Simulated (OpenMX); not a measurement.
**Energy of MnS along an even scaling of the cell**

System: MnS (2 atoms in the cell).
Method: Kohn-Sham DFT of a periodic cell, PBE, OpenMX 2013 PBE set, spin-polarised (OpenMX 3.8.5).

The 7 runs differ only in the geometry, by an even scaling of the cell at fixed fractional positions. The structure derives from a Materials Project entry.

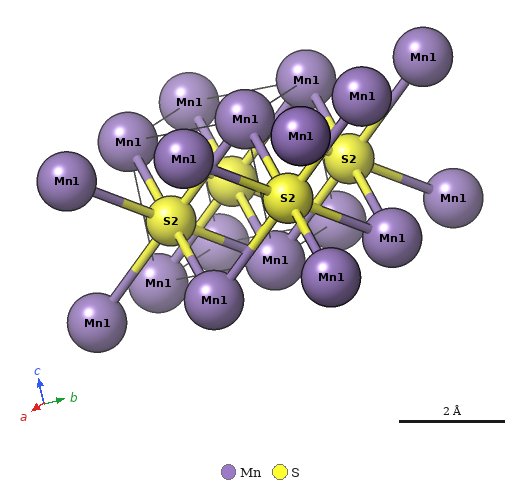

Figure 1. The structure of run 4 (ball-and-stick view of the cell of the calculation, repeated 2 × 2 × 1, seen slightly off an axis; atoms are numbered from 1 in the order of the input). An atom can appear more than once, as a periodic image.

**Input of run 4**
```
System.CurrrentDirectory             ./
System.Name                          MnS
DATA.PATH                            ./DFT_DATA13
level.of.stdout                      1
level.of.fileout                     0
Species.Number                       2
<Definition.of.Atomic.Species
  Mn  Mn6.0-s3p2d2           Mn_PBE13
  S   S7.0-s2p2d1f1          S_PBE13
Definition.of.Atomic.Species>

Atoms.Number                         2
Atoms.SpeciesAndCoordinates.Unit     FRAC
<Atoms.SpeciesAndCoordinates
    1  Mn    0.0000000000    0.0000000000    0.0000000000   9.500  5.500
    2  S     0.5000000000    0.5000000000    0.5000000000   3.000  3.000
Atoms.SpeciesAndCoordinates>

Atoms.UnitVectors.Unit               Ang
<Atoms.UnitVectors
     1.8299960138    1.0565486912    2.9709202777
    -1.8299960138    1.0565486912    2.9709202777
     0.0000000000   -2.1130973823    2.9709202777
Atoms.UnitVectors>

scf.XcType                           GGA-PBE
scf.SpinPolarization                 on
scf.ElectronicTemperature            580.226
scf.energycutoff                     400.0
scf.maxIter                          160
scf.EigenvalueSolver                 band
scf.Kgrid                            9 9 9
scf.Mixing.Type                      rmm-diisk
scf.Init.Mixing.Weight               0.01
scf.Min.Mixing.Weight                0.001
scf.Max.Mixing.Weight                0.2
scf.Mixing.History                   40
scf.Mixing.StartPulay                15
scf.criterion                        1.0e-8
scf.stress.tensor                    on
MD.Type                              nomd
```

Command:
```bash
openmx MnS.dat -nt 1 > MnS.std
```

Lattice vectors (Å) and fractional positions of run 4:
```
   1.829996    1.056549    2.970920
  -1.829996    1.056549    2.970920
   0.000000   -2.113097    2.970920
Mn  0.000000  0.000000  0.000000
S   0.500000  0.500000  0.500000
```

Run 5 has the same physical settings and fractional positions; its lattice vectors (Å) are:
```
   1.842116    1.063546    2.990596
  -1.842116    1.063546    2.990596
   0.000000   -2.127092    2.990596
```

**Results, with one run withheld**

```csv
run,volume per atom (Å³),"free energy per atom, from the lowest run given (meV)"
1,16.199,12.85
2,16.543,5.95
3,16.888,1.60
4,17.233,0.00
5,17.577,?
6,17.922,4.91
7,18.267,10.91
```

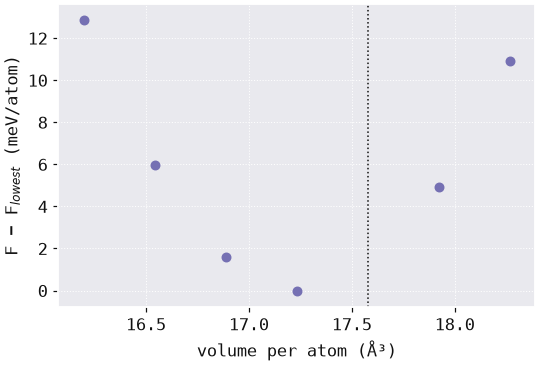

Figure 2. Free energy per atom of the runs given; the dotted line marks run 5.

Estimate the energy of run 5 from the others.

A cubic polynomial in V^(−2/3) (the Birch–Murnaghan form), fitted to the 6 runs given, misses them by at most 0.08 meV per atom. With x = V^(−2/3) − 0.15037 Å⁻², it reads F = 0.20269 + 418.57 x + 3.2381e+05 x² − 3.8277e+06 x³ (meV per atom). At run 5 it gives 1.17 meV per atom, and the run itself gives 1.21. The fit has its minimum at 17.260 Å³ per atom, where V d²F/dV² gives 61.3 GPa. Cell shape and fractional positions are held, so this is the stiffness under even scaling; the relaxed bulk modulus wasn't computed.

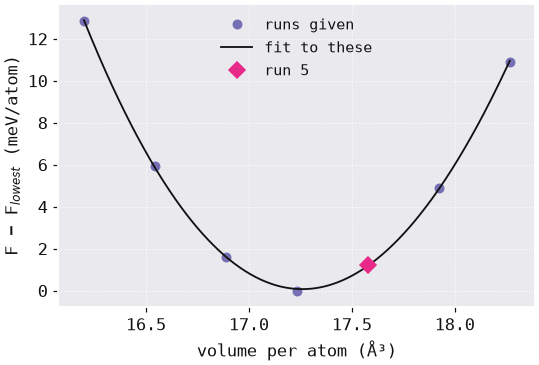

Figure 3. The fit and the withheld run.

**Some lines of the output (run 5)**
```
[...]
  Cell_Volume =    237.234904597316 (Bohr^3)
        Total energy (Hartree) at MD = 1
   kloop=0
   kloop=1
   kloop=364
```

Notes: With a small basis of atomic orbitals these values can differ much from converged plane-wave results.

Run times: 7 timed runs behind this (PBE single point; inputs of 2 atoms) took 2.4 to 2.9 min of wall time each (median 2.6 min), on one thread of Arm Neoverse V2. The hosts were shared with other jobs.
